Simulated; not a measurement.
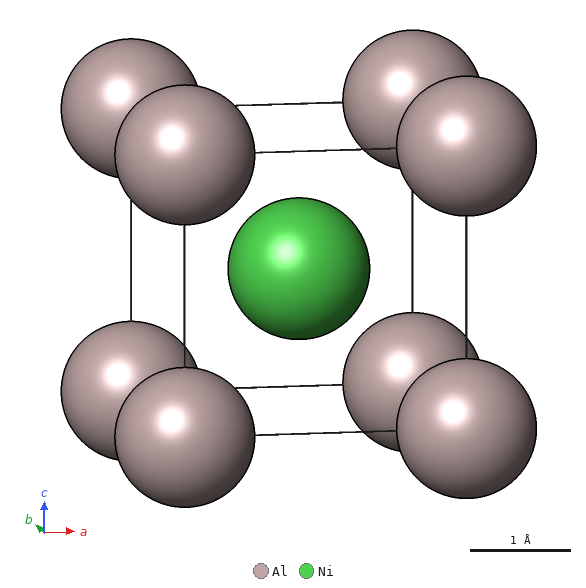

View slightly off an axis, drawn as a spheres-only model. The wireframe shows the unit cell. Cell: a = 2.89 Å, b = 2.89 Å, c = 2.89 Å, α = 90.00°, β = 90.00°, γ = 90.00°.

Its origin is a structure listed in the Materials Project. Earlier steps of the study may have refined or changed the cell and positions. It was run through an electronic-structure code as a DFT input.

Caption:

Answer. Its composition is AlNi. Within 0.01 Å the space group is Pm-3m (No. 221), primitive cubic: caesium chloride (CsCl, B2) type. One cell contains 1 Al, 1 Ni, 2 atoms in all. Al bonds to eight Ni in a cubic arrangement at about 2.5 Å. Ni is linked to eight Al in a cubic arrangement at about 2.5 Å.

Method used: DFT PBE, scalar-relativistic, plane waves, PAW. It ran with wavefunction cutoff 420 eV, a 20×20×18 k-point mesh, Gaussian smearing of 0.1 eV, no spin polarisation (a spin-restricted run, not always the ground state).

Metal or not?

Answer. No gap: in this calculation bands cross the Fermi level.

How are the electrons shared out in a Bader analysis?

Answer. Al +1.67 e; Ni -1.67 e.

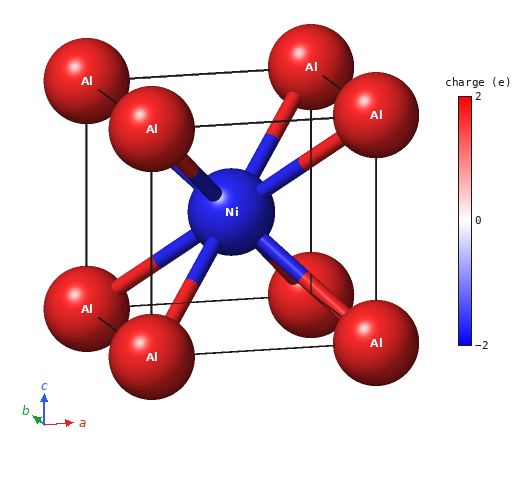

The atoms coloured by those charges. The run's cell of 2 atoms is drawn.

Does this geometry sit at a stationary point of the energy?

Answer. Yes. All forces vanish to within 0.01 eV/Å. The pressure is 0.0 GPa, close to zero.

Cost: the PBE single point behind this (2 atoms in its input) took 44 s of wall time on one thread of Intel Xeon at 2.7 GHz, with a peak memory of 0.58 GiB. Launch command: `dft run input.yaml --threads 1 --pin off --max-ram 2560MiB --backend cpu --events-out ev --progress --plain --runs-dir out`. The host was shared, and the program was a development build.
